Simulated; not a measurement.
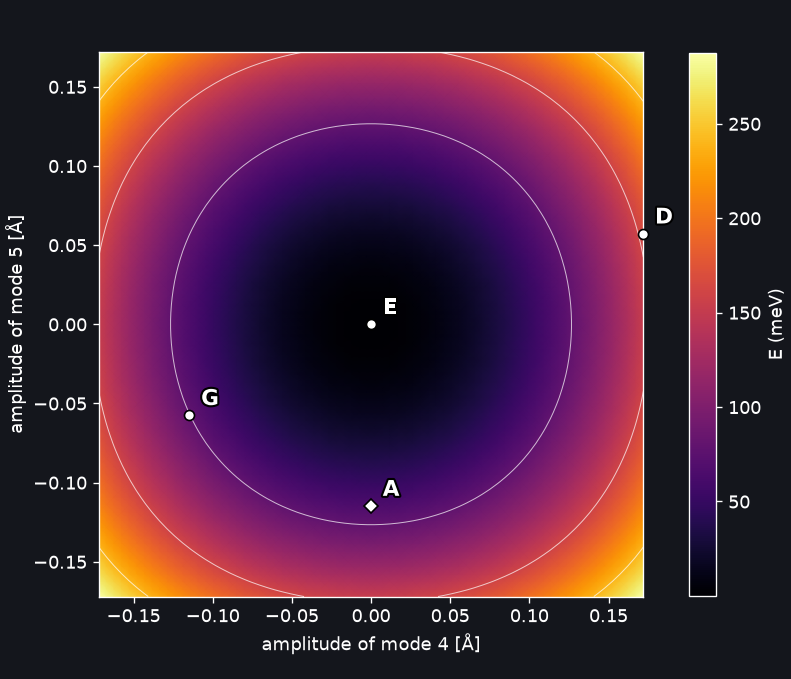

ZrC (Fm-3m, No. 225; 2 atoms in the cell). The energy is mapped over two normal modes frozen in (zone-centre modes of the 2-atom cell of this scan). The first coordinate is: amplitude of mode 4 (450 cm⁻¹), largest displacement; the second: amplitude of mode 5 (450 cm⁻¹), largest displacement. Nothing is relaxed (the cell and all other modes fixed). The scan uses a 7 × 7 grid; 10 points were computed and 39 follow by symmetry. Points are written as (first, second). Energies: meV per cell, counted from the lowest grid point. The lowest point has no gap; 4 points of the grid have one on the k-mesh. The calculation used an electronic-structure code, DFT LDA, scalar-relativistic, plane waves, PAW. Settings: cutoff 520 eV, k-mesh 16×16×16, gaussian smearing 0.15 eV, no spin polarisation.

The picture shows a smooth colour map with a few white contour lines, lettered points. Between grid points the surface is interpolated.

Rank the lettered points by energy, lowest first.

E (0 meV), A (65 meV), G (80 meV), D (166 meV).

What kind of point is each of A, E, G: minimum, saddle, maximum or slope?

A: on a slope; E: minimum; G: on a slope. (In these two coordinates alone; a stationary point may lie a little off the grid point.)

Time and hardware: the run behind this (2 atoms in its input) took 5.8 min of wall time on one thread of Arm Neoverse N1. Launch command: `dft run input.yaml --threads 1 --pin off --max-ram 2048MiB --backend cpu --events-out ev --progress --plain --runs-dir out`. The host was shared, so the time is rough. The program was a development build.
